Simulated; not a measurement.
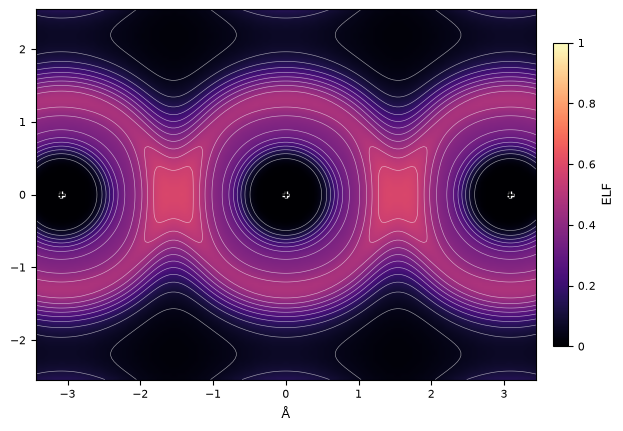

The ELF on a plane through atoms (crosses mark nuclei in the plane).

Method: DFT r2SCAN, scalar-relativistic, plane waves, PAW.

Candidates:
A. YPb3, a = 4.71 Å, b = 4.71 Å, c = 4.71 Å, α = 90.00°, β = 90.00°, γ = 90.00°. Space group Pm-3m; changed on purpose from its base cell (volume × 0.91); computed pressure about 6 GPa in this cell; computed without spin polarisation.
B. Li3Sb, a = 6.61 Å, b = 6.61 Å, c = 6.61 Å, α = 90.00°, β = 90.00°, γ = 90.00°. Space group Fm-3m; changed on purpose from its base cell (volume × 1.03).
C. Sb, a = 3.09 Å, b = 3.09 Å, c = 3.12 Å, α = 90.00°, β = 90.00°, γ = 90.00°. Space group P4/mmm; changed on purpose from its base cell (strain along c alone, the other axes held, atoms relaxed: +1.0 %); computed without spin polarisation.

> Which candidate gave the map?

Candidate C: Sb on the (101) plane of the conventional cell, which holds Sb. Sb–Sb (3.09 Å): the ELF reaches about 0.60 near the midpoint.

Time and hardware: 3 timed runs behind this (r2SCAN single point) took 6 to 43 s of wall time each, on one thread of Arm Neoverse V1 or Arm Neoverse V2. The hosts were shared with other jobs. The program was a development build.
